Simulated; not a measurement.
Given this structure:

```
Pt
1.0
     4.04798    0.00000    0.00000
     0.00000    4.04798    0.00000
     0.00000    0.00000    4.04798
Pt
4
Direct
  0.00000 0.00000 0.00000
  0.00000 0.50000 0.50000
  0.50000 0.00000 0.50000
  0.50000 0.50000 0.00000
```

> What crystal do these data define?

The element is platinum. The atoms follow space group Fm-3m (No. 225); the Bravais lattice is face-centred cubic. Its structure type: face-centred cubic (Cu type). The cell holds four atoms. Pt bonds to twelve Pt in a cuboctahedral arrangement at 2.86 Å. The bonds build a three-dimensional framework.

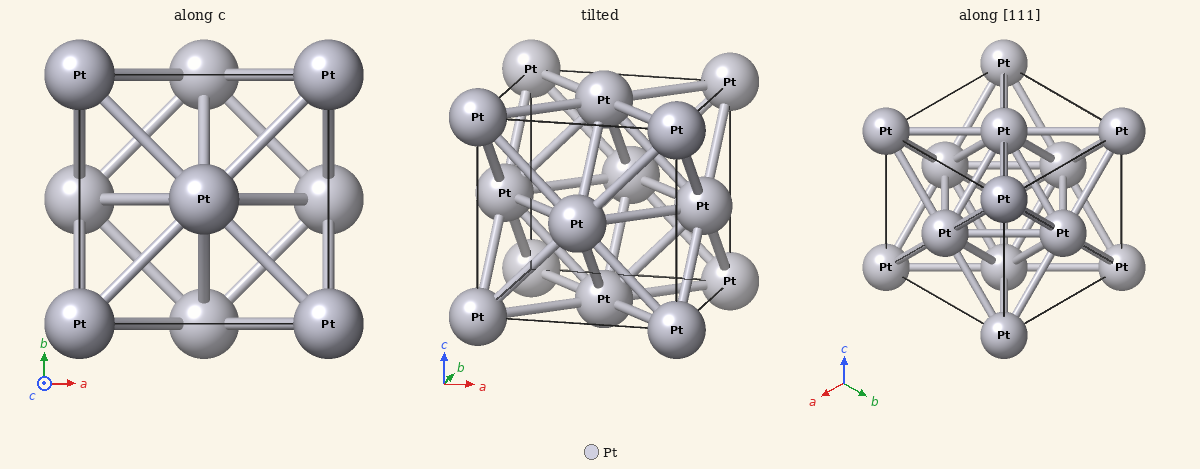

An orthographic ball-and-stick view of the structure, along the c axis, slightly off an axis and along [111]. Thin lines show the conventional unit cell, with boundary atoms drawn in all their periodic places.

Source of the structure: a structure based on an entry of the Crystallography Open Database. The cell was then strained or its atoms displaced on purpose. It went into a calculation with the program.

At this level of theory the cell isn't at rest (stretched, at -12 GPa), so its distances can differ from those at equilibrium, the more so the softer the solid.

A run of the PBE single point behind this took 1.6 s of wall time on one thread of Arm Neoverse V2. Launch command: `dft run input.yaml --threads 1 --pin off --max-ram 2560MiB --backend cpu --events-out ev --progress --plain --runs-dir out`. The host was shared, so the time is rough. The program was a development build.
